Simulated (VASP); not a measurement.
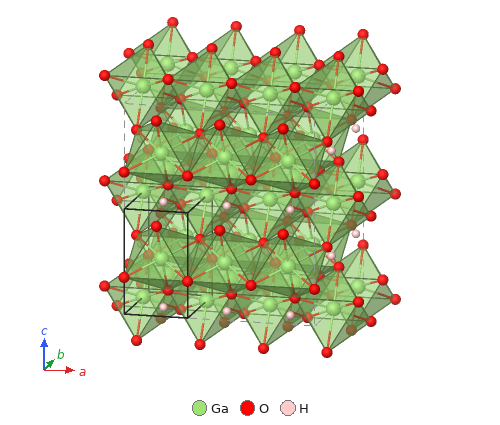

Polyhedra are drawn about Ga (bonds: Ga–O below 2.4 Å); other atoms are plain spheres.

System GaHO2 (space group Pmn2_1, No. 31); source of the atomic positions: a cell listed in the Materials Project, as set up for an electronic-structure calculation.

> What figure surrounds each Ga atom, and what does it share with the other drawn polyhedra?

Ga: GaO6 octahedron, sharing edges with two neighbours and corners with eight neighbours.

> What is the connectivity of the polyhedra: isolated, groups, chains, layers or framework?

They form a three-dimensional framework of corner- and edge-sharing octahedra.

> How far apart are the centres of linked polyhedra?

Centre to centre across a shared edge: 2.96 Å; across a shared corner: 3.46 to 3.73 Å.

Time and hardware: the PBE single point behind this (8 atoms in its input) took 71 s of wall time on one MPI rank of Intel Xeon 6975P-C (Granite Rapids). Command: `mpirun -np 1 vasp_std > vasp.out`. The host was shared with other jobs.
